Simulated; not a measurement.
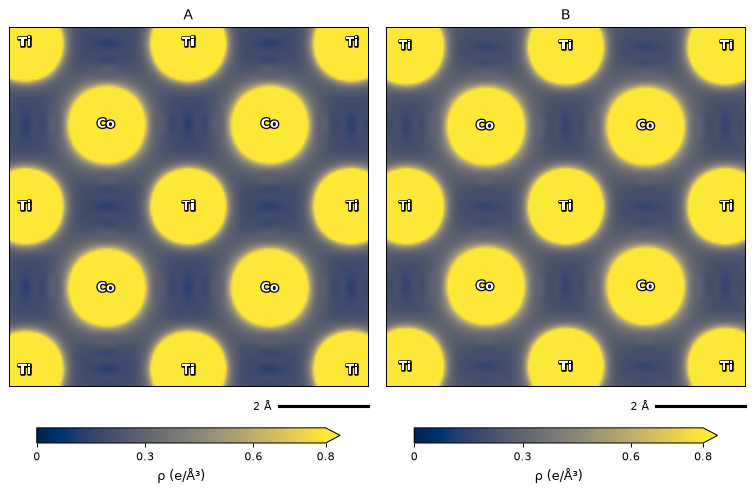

TiCo₃. The valence electron density of two cells that differ in size, on the (010) plane of each (indices in the axes of the calculation cell), at one length scale and on one colour scale: A has 12.4 Å³ an atom and B 11.7.

Method: DFT PBE, scalar-relativistic, plane waves, PAW.

The larger cell:

```xyz
4
Lattice="3.6754 0.0000 0.0000 0.0000 3.6754 0.0000 0.0000 0.0000 3.6754" Properties=species:S:1:pos:R:3 pbc="T T T"
Ti    0.0000    0.0000    0.0000
Co    0.0000    1.8377    1.8377
Co    1.8377    0.0000    1.8377
Co    1.8377    1.8377    0.0000
```

The smaller cell: a = 3.605 Å, b = 3.605 Å, c = 3.605 Å, α = 90.00°, β = 90.00°, γ = 90.00°.

**What changes from the larger cell to the smaller?**

From the larger cell to the smaller, the shortest Ti–Co contact goes from 2.60 to 2.55 Å, and the density at its midpoint from 0.28 to 0.3 e/Å³; the pressure goes from −10 to 0.0 GPa.

Wall-clock times with 4 atoms in the input: PBE single point, 54 s on one thread of AMD EPYC (Zen 3); PBE cell relaxation, 2.1 min on one thread of AMD EPYC 7R43 (Zen 3). This isn't a like-for-like benchmark. The hosts were shared, so the times are rough. The program was a development build.
